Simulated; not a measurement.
This input was run:

```
crystal:
  lattice:
    - [4.2868968588, 0.0, 0.0]
    - [-2.1434484294, 3.7125615831, 0.0]
    - [0.0, 0.0, 24.8799299503]
  atoms:
    - { symbol: Ge, position: [0.0, 0.0, 0.5] }
    - { symbol: Sb, position: [0.6666666667, 0.3333333333, 0.9199652838] }
    - { symbol: Sb, position: [0.3333333333, 0.6666666667, 0.351095885] }
    - { symbol: Sb, position: [0.3333333333, 0.6666666667, 0.0800347162] }
    - { symbol: Sb, position: [0.6666666667, 0.3333333333, 0.648904115] }
    - { symbol: Te, position: [0.3333333333, 0.6666666667, 0.8516142647] }
    - { symbol: Te, position: [0.6666666667, 0.3333333333, 0.1483857353] }
    - { symbol: Te, position: [0.0, 0.0, 0.7167626972] }
    - { symbol: Te, position: [0.6666666667, 0.3333333333, 0.4322657189] }
    - { symbol: Te, position: [0.3333333333, 0.6666666667, 0.5677342811] }
    - { symbol: Te, position: [0.0, 0.0, 0.0] }
    - { symbol: Te, position: [0.0, 0.0, 0.2832373028] }
basis:
  ecutwfc: 500
kpoints:
  mp_grid: { grid: [6, 6, 2] }
  band_path:
    path:
      - [[0.0, 0.0, 0.0], [0.5, 0.0, 0.0], [0.33333333, 0.33333333, 0.0], [0.0, 0.0, 0.0], [0.0, 0.0, 0.5], [0.5, 0.0, 0.5], [0.33333333, 0.33333333, 0.5], [0.0, 0.0, 0.5]]
      - [[0.5, 0.0, 0.5], [0.5, 0.0, 0.0]]
      - [[0.33333333, 0.33333333, 0.5], [0.33333333, 0.33333333, 0.0]]
    npoints: 10
hamiltonian:
  xc: r2scan
scf:
  occupations: { method: gaussian, width: 0.02 }
  n_extra_bands: 30
output:
  forces: true
  stress: true
  eigenvalues: true
  populations: true
  dos: { projected: true, de: 0.02, nscf_kmesh: { grid: [9, 9, 3] } }
  bader: false
  write_density: true
  write_potential: true
  elf: true
  volumetric_format: npy
```

Run as:
```bash
dft run input.yaml --threads 4 --pin off --max-ram 10240MiB --backend cpu --events-out ev --progress --plain --runs-dir out
```

What will the band structure look like? The path is Γ–M–K–Γ–A–L–H–A|L–M|H–K.

A semiconductor. The gap along this path is 0.59 eV, from the valence-band top at A to the conduction-band bottom between Γ and M; the smallest direct gap, at A, is only slightly larger at 0.64 eV. The top valence level at A is a single band, not degenerate (spin aside). The top valence band spans 0.8 eV and the lowest conduction band 0.9 eV. The direct gaps are 1.39 eV at L, 1.77 eV at M and 0.77 eV at Γ.

Spin-orbit coupling is left out, which matters for Te and Sb.

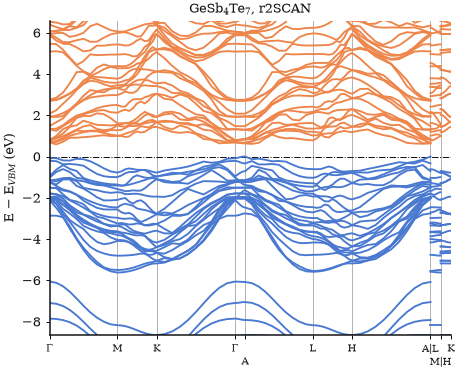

Band structure. Energies are counted from the top of the valence band.

The r2SCAN single point behind this (12 atoms in its input) took 3.5 min (wall time) on 4 threads of AMD EPYC (Zen 3), with a peak memory of 4 GiB. The host was shared with other jobs. The program was a development build.
